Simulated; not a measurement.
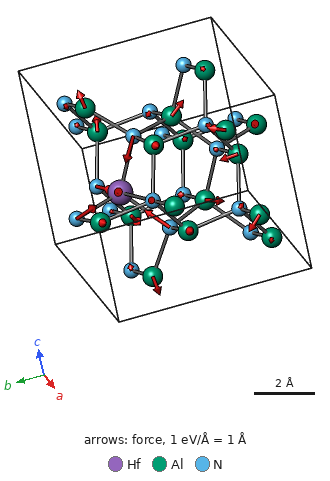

Starting geometry of a defect cell of composition HfAl$_{17}$N$_{18}$ (cell charge +1) with the computed forces as red arrows. A ball-and-stick model of the cell of the calculation, seen from a free direction.

All numbers below come from an electronic-structure code, DFT PBE, scalar-relativistic, plane waves, PAW. Set-up: plane-wave cutoff 420 eV; k-point mesh 2 × 2 × 2; occupations gaussian; smearing width 0.02 eV; mesh shifted by (0.5, 0.5, 0.5); no spin polarisation; atoms relaxed in a fixed cell; force threshold 0.03 eV/Å; at most 40 steps.

Question: Is this structure relaxed? If not, where do the atoms go?

Answer: It isn't relaxed: the largest force vector, on an N atom, is 1.42 eV/Å. The atoms end up moving mostly along the starting forces (cosine between the two patterns 0.85). The energy falls by 0.180 eV per cell of the calculation in 3 accepted moves (4 points after the start). Largest force component: 1.4 eV/Å at the start, 0.028 eV/Å at the end. 1 step only repeated the SCF at the same geometry. The largest moves, 0.042 Å, are those of Hf and N atoms. By element the largest moves are N 0.042 Å, Hf 0.041 Å, Al 0.024 Å. The cell doesn't change. Near-neighbour distances that change, for instance: Hf–N 2.127 → 2.050 Å, Hf–N 2.947 → 2.992 Å, Al–N 1.883 → 1.916 Å, Hf–N 2.053 → 2.026 Å. Cost: 10 s on 8 threads of Intel(R) Xeon(R) Platinum 8488C (Sapphire Rapids) (shared host), peak memory 0.89 GiB.

Limits of the set-up: the periodic images lie only 7.4 Å apart, so the values are limited by the cell's size; the cell is charged, on a uniform background, and energies carry no finite-size correction.
